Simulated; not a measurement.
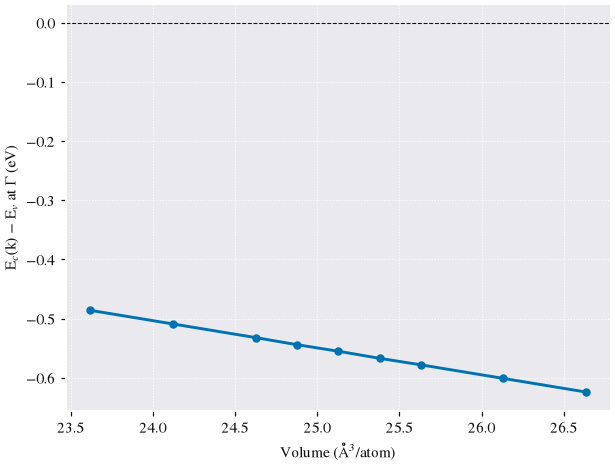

Lowest conduction level at Γ, counted from the valence-band top at Γ. A negative value at Γ means that the s-like level, then filled, lies under the p-like triplet: the bands are inverted and there is no gap.

System: zincblende HgS, space group F-43m (No. 216), 2 atoms in the primitive cell. The cell is scaled uniformly. Method: PBEsol, built-in PAW set, no spin polarisation, no spin-orbit coupling, 8×8×8 k mesh, 420 eV cutoff, Fermi-Dirac smearing of 0.02 eV.

Question: How does this level move from 23.62 Å³/atom to 26.64 Å³/atom?

Answer: Γ falls by 0.13 eV.

Question: What is the deformation potential dE/d ln V?

Answer: A straight line against ln V has a slope of −1.1 eV at Γ.

The values:
```
       volume  Γ (eV)  pressure (GPa)
23.62 Å³/atom   −0.49             5.1
24.12 Å³/atom   −0.51             3.4
24.63 Å³/atom   −0.53             1.9
24.88 Å³/atom   −0.54             1.2
25.13 Å³/atom   −0.55             0.6
25.38 Å³/atom   −0.57             0.0
25.63 Å³/atom   −0.58            −0.6
26.13 Å³/atom   −0.60            −1.7
26.64 Å³/atom   −0.62            −2.6
```

The PAW data sets were made with another functional. Spin-orbit coupling is left out, which matters for Hg. The usual form of HgS is cinnabar. Whether the bands of zincblende HgS are inverted is disputed; GW and measurements point to a positive gap.

Cost: 9 timed runs behind this (inputs of 2 atoms) took 3.2 to 19 s of wall time each (median 3.9 s), on one thread of Arm Neoverse V2 or Intel Xeon Platinum 8488C (Sapphire Rapids). Launch command: `dft run input.yaml --threads 1 --pin off --max-ram 3072MiB --backend cpu --events-out ev --progress --plain --runs-dir out`. The hosts were shared, and the program was a development build.
